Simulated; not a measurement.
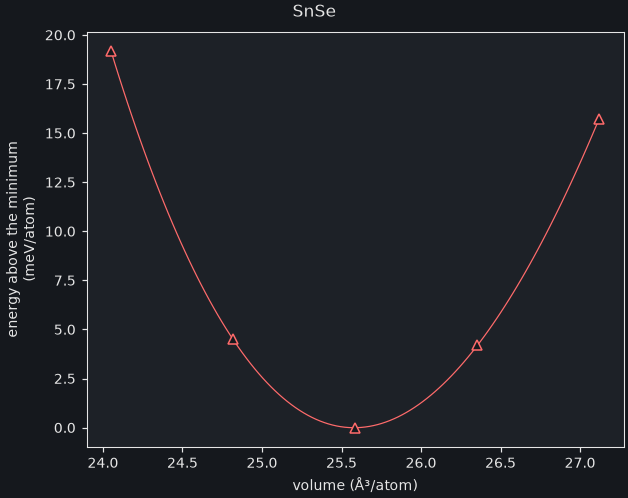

Computed with an electronic-structure code: third-order Birch-Murnaghan fit to density functional energies at scaled volumes of the given relaxed cell, shape and atoms relaxed at each volume (as far as symmetry leaves them free); energies count from the fitted minimum; plane waves with PAW datasets, Γ-centred k mesh. Level: LDA, no spin polarisation.

wave cutoff 420 eV; k mesh 8×8×8; occupations Gaussian; smearing width 0.02 eV.

Cell as given: a = 4.167 Å, b = 4.167 Å, c = 4.167 Å, α = 60.00°, β = 60.00°, γ = 60.00°; 2 atoms.

Caption: Energy above the minimum against volume for SnSe, space group Fm-3m (No. 225).

A third-order Birch–Murnaghan fit gives V0 = 25.58 Å³/atom, B0 = 60.3 GPa and B′ = 4.4. The energy above the minimum is 19.2 meV/atom at volume 24.050 Å³/atom and 15.7 meV/atom at 27.120 Å³/atom; the lowest computed point is at volume 25.585 Å³/atom (0.0 meV/atom), and no other minimum shows.

Limits of the calculation: a crossing between the sampled k points may be missed.

Time and hardware: 5 of the runs behind this (inputs of 2 atoms) needed 0.95 to 11 s of wall time each (median 0.97 s), on one thread of Intel Xeon 6975P-C (Granite Rapids) or Intel Xeon Platinum 8259CL (Skylake/Cascade Lake). The hosts were shared, so the times are rough. The program was a development build.
